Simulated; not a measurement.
# Calculations on Ce4Zn20B

## 1. Relaxation

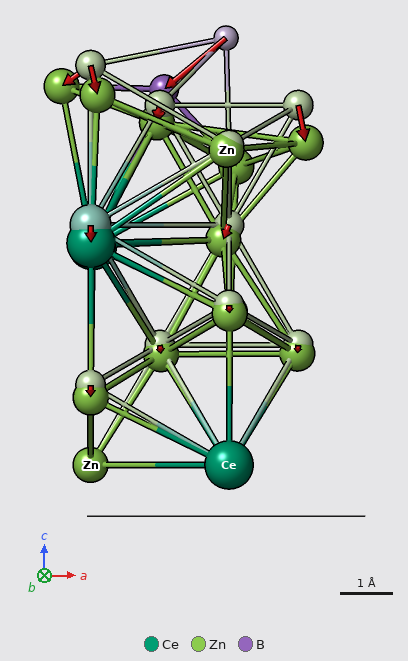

A constrained relaxation of a slab of composition Ce4Zn20B. The starting structure is drawn faded, the final one solid; red arrows show the displacements, at their true length.

Style: ball-and-stick. Shown: the cell of the calculation, outlined in the plane, without the vacuum (origin shifted), along the b axis.

It is B on CeZn5(100), set down by a guess. The run prepares the start of a later molecular dynamics calculation, from a guessed geometry. 4 atoms are held fixed.

The calculation used DFT PBEsol, scalar-relativistic, plane waves, PAW.

Input file:
```yaml
accuracy: low
crystal:
  lattice:
    - [5.4163, 0.0, 0.0]
    - [0.0, 8.5294, 0.0]
    - [0.0, 0.0, 20.817756]
  atoms:
    - { symbol: Ce, position: [0.0, 0.0, 0.0480359] }
    - { symbol: Zn, position: [0.75, 0.25, 0.1606958] }
    - { symbol: Zn, position: [0.25, 0.25, 0.1606958] }
    - { symbol: Zn, position: [0.5, 0.25, 0.0480359] }
    - { symbol: Zn, position: [0.5, 0.0, 0.1231425] }
    - { symbol: Zn, position: [1.0, 0.0, 0.1982491] }
    - { symbol: Ce, position: [0.5, 0.0, 0.2733558] }
    - { symbol: Zn, position: [0.25, 0.25, 0.3860157] }
    - { symbol: Zn, position: [0.75, 0.25, 0.3860157] }
    - { symbol: Zn, position: [1.0, 0.25, 0.2733558] }
    - { symbol: Zn, position: [1.0, 0.0, 0.3484624] }
    - { symbol: Zn, position: [0.5, 0.0, 0.423569] }
    - { symbol: Ce, position: [0.0, 0.5, 0.0480359] }
    - { symbol: Zn, position: [0.75, 0.75, 0.1606958] }
    - { symbol: Zn, position: [0.25, 0.75, 0.1606958] }
    - { symbol: Zn, position: [0.5, 0.75, 0.0480359] }
    - { symbol: Zn, position: [0.5, 0.5, 0.1231425] }
    - { symbol: Zn, position: [1.0, 0.5, 0.1982491] }
    - { symbol: Ce, position: [0.5, 0.5, 0.2733558] }
    - { symbol: Zn, position: [0.25, 0.75, 0.3860157] }
    - { symbol: Zn, position: [0.75, 0.75, 0.3860157] }
    - { symbol: Zn, position: [1.0, 0.75, 0.2733558] }
    - { symbol: Zn, position: [1.0, 0.5, 0.3484624] }
    - { symbol: Zn, position: [0.5, 0.5, 0.423569] }
    - { symbol: B, position: [-0.0108482, -0.0063672, 0.449028] }
basis:
  ecutwfc: 420.0
kpoints:
  mp_grid: { grid: [3, 2, 1] }
hamiltonian:
  xc: pbesol
scf:
  occupations: { method: fermi_dirac, width: 0.05 }
  lower_state_search: "off"
relax:
  f_tol: 0.08
  max_steps: 25
  adjacent_minimum: "off"
  constraints: [{ sites: [0, 3, 12, 15] }]
output:
  write_density: true
  write_potential: true
  elf: true
  volumetric_format: npy
```

Run as
```bash
dft run input.yaml --threads 4 --pin off --max-ram 10240MiB --backend cpu --events-out ev --progress --plain --runs-dir out
```

> Atoms of which element are displaced furthest, and by how much?

Boron: up to 1.57 Å, against 0.75 Å for zinc.

> What did the optimiser do to the structure, and how much energy did it gain?

The largest move is that of B25, 1.57 Å at 50° to the normal (−c side). By element the largest moves are B 1.57 Å, Zn 0.75 Å, Ce 0.40 Å. The cell stays as it was. Some distances before and after: Ce7–B25 4.516 → 3.364 Å, Zn9–B25 2.860 → 2.104 Å, Zn12–B25 2.702 → 2.008 Å, Zn21–B25 2.778 → 2.105 Å. Bond angles that change, for instance: Zn9–Zn12–Zn21 107.5° → 90.1°, Zn9–Zn24–Zn21 107.5° → 121.1°, Zn8–Zn12–Zn21 145.6° → 132.2°. After 11 geometry steps the energy has fallen by 1.986 eV per cell of the calculation. Largest force component left free by the constraints: 0.79 eV/Å at the start, 0.021 eV/Å at the end. The run took 3.2 min on 4 threads of Intel(R) Xeon(R) 6975P-C (Granite Rapids), on a shared host, peak memory 3.5 GiB.

Limits of the set-up: the k-point mesh may be coarse for a cell with partly filled bands; the program's low-accuracy preset was used; the periodic images lie only 5.4 Å apart, so the values are limited by the cell's size; 4f states are treated without a Hubbard U.

## 2. Dynamics

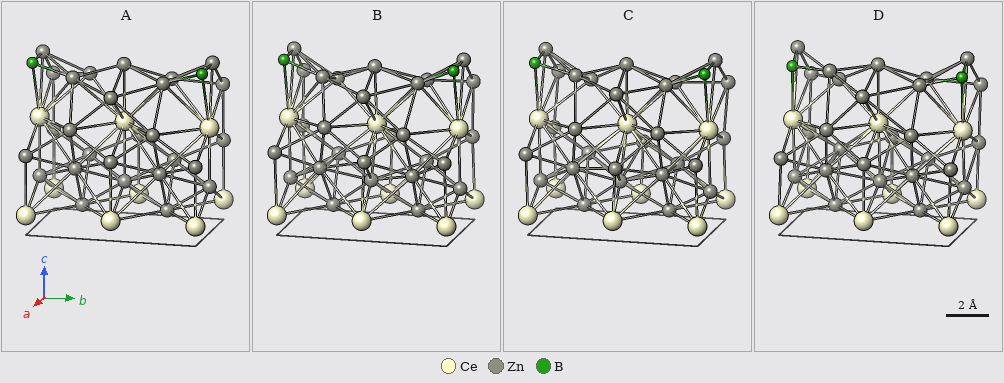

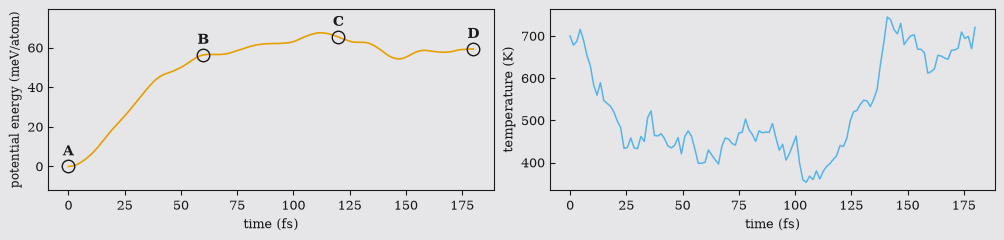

Molecular dynamics of B on CeZn5(100) (25 atoms in the cell), 180 fs long. Frames (A at 0 fs, B at 60 fs, C at 120 fs, D at 180 fs) and the history of the run. The picture is a ball-and-stick view of the simulation cell, with the vacuum cut short, seen slightly off an axis. Bonds to atoms that aren't drawn are left out.

Computed with an electronic-structure code, DFT PBEsol, scalar-relativistic, plane waves, PAW. Settings: plane-wave cutoff 420 eV; k-point mesh 3 × 2 × 1; Fermi-Dirac smearing 0.05 eV; low-accuracy preset; 4 atoms held fixed; Langevin thermostat (NVT); set temperature 700 K; time step 1.5 fs; friction 0.01 per fs.

Q: What happens in this trajectory?

A: Root-mean-square distances from the starting positions over the second half, with the common drift of all atoms taken out: B 0.40 Å, Zn 0.24 Å, Ce 0.19 Å. The run lasts only 180 fs, too short to tell vibration from diffusion. The mean temperature in the second half is 557 K (standard deviation 127 K). The temperature is still climbing (447 K in the second quarter, 675 K in the last), so the run isn't equilibrated. The potential energy still changes at the end, so equilibrium isn't shown. The potential energy in the second half lies on average 61.0 meV per atom above the first frame.

Limits of the set-up: the k-point mesh may be coarse for a cell with partly filled bands; the program's low-accuracy preset was used; the periodic images lie only 5.4 Å apart, so the values are limited by the cell's size; 4f states are treated without a Hubbard U.

Cost: 22 min on 4 threads of Intel(R) Xeon(R) 6975P-C (Granite Rapids), on a shared host, peak memory 3.2 GiB.

## 3. Dynamics

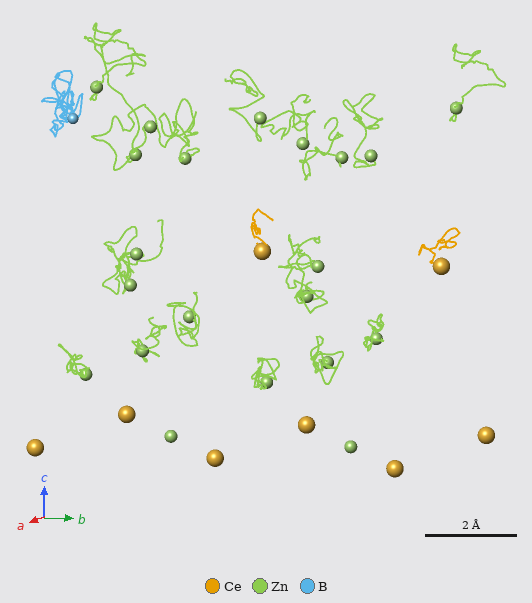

First-principles dynamics of B on CeZn5(100) (25 atoms in the cell), 1.20 ps long. It starts from the last geometry of an earlier run, with fresh velocities. Lines trace each atom's path, in the colour of its element; spheres stand at the starting positions. Fixed atoms have no trace. Seen slightly off an axis in the simulation cell, with the vacuum cut short.

All numbers below come from an electronic-structure code, DFT PBEsol, scalar-relativistic, plane waves, PAW. Set-up: plane-wave cutoff 420 eV; k-point mesh 3 × 2 × 1; Fermi-Dirac smearing 0.05 eV; low-accuracy preset; 4 atoms held fixed; Langevin thermostat (NVT); set temperature 1400 K; time step 10 fs; friction 0.02 per fs.

Input
```yaml
accuracy: low
crystal:
  lattice:
    - [5.4163, 0.0, 0.0]
    - [0.0, 8.5294, 0.0]
    - [0.0, 0.0, 20.817756]
  atoms:
    - { symbol: Ce, position: [0.0, 0.0, 0.0480359] }
    - { symbol: Zn, position: [0.77646665, 0.24128504, 0.14903429] }
    - { symbol: Zn, position: [0.26757441, 0.24240147, 0.1673415] }
    - { symbol: Zn, position: [0.5, 0.25, 0.0480359] }
    - { symbol: Zn, position: [0.47874519, 0.00784183, 0.10806013] }
    - { symbol: Zn, position: [1.02985672, 0.01772425, 0.18763441] }
    - { symbol: Ce, position: [0.49014253, -0.00035689, 0.24617157] }
    - { symbol: Zn, position: [0.30967257, 0.24091095, 0.33819013] }
    - { symbol: Zn, position: [0.77404559, 0.26297909, 0.38896682] }
    - { symbol: Zn, position: [0.99351676, 0.27989463, 0.26110648] }
    - { symbol: Zn, position: [1.00834503, 0.0263697, 0.32660189] }
    - { symbol: Zn, position: [0.32963179, 3.403e-05, 0.40964297] }
    - { symbol: Ce, position: [0.0, 0.5, 0.0480359] }
    - { symbol: Zn, position: [0.73070295, 0.74389826, 0.1462218] }
    - { symbol: Zn, position: [0.24738363, 0.75670369, 0.15475419] }
    - { symbol: Zn, position: [0.5, 0.75, 0.0480359] }
    - { symbol: Zn, position: [0.47597965, 0.51011471, 0.11066806] }
    - { symbol: Zn, position: [1.00543609, 0.50270886, 0.18559057] }
    - { symbol: Ce, position: [0.50583661, 0.50568876, 0.25170806] }
    - { symbol: Zn, position: [0.28807223, 0.75239644, 0.35157185] }
    - { symbol: Zn, position: [0.750191, 0.78876158, 0.36698182] }
    - { symbol: Zn, position: [0.94063481, 0.77052574, 0.25702622] }
    - { symbol: Zn, position: [1.03983654, 0.49983279, 0.35018127] }
    - { symbol: Zn, position: [0.53679592, 0.50769423, 0.39527673] }
    - { symbol: B, position: [-0.28600348, 0.03203909, 0.39032802] }
basis:
  ecutwfc: 420.0
kpoints:
  mp_grid: { grid: [3, 2, 1] }
hamiltonian:
  xc: pbesol
scf:
  occupations: { method: fermi_dirac, width: 0.05 }
  lower_state_search: "off"
  max_iter: 76
md:
  timestep: 10
  n_steps: 120
  ensemble: nvt_langevin
  temperature: 1400.0
  initial_velocities: maxwell_boltzmann
  seed: 861204
  friction: 0.02
  constraints: [{ sites: [0, 3, 12, 15] }]
```

Command:
```bash
dft run input.yaml --threads 4 --pin off --max-ram 10240MiB --backend cpu --events-out ev --progress --plain --runs-dir out
```

**Describe the motion.**

Root-mean-square distances from the starting positions over the second half, with the common drift of all atoms taken out: B 0.93 Å, Zn 0.92 Å, Ce 0.81 Å. Against the typical shortest distance between atoms in the first frame, about 2.4 Å these are large excursions, but over 1.20 ps one can't yet tell strong vibration from the start of diffusion. The time step of 10 fs is long for the fastest vibrations here (lightest element boron).

Limits of the set-up: the k-point mesh may be coarse for a cell with partly filled bands; the program's low-accuracy preset was used; the periodic images lie only 5.4 Å apart, so the values are limited by the cell's size; 4f states are treated without a Hubbard U.
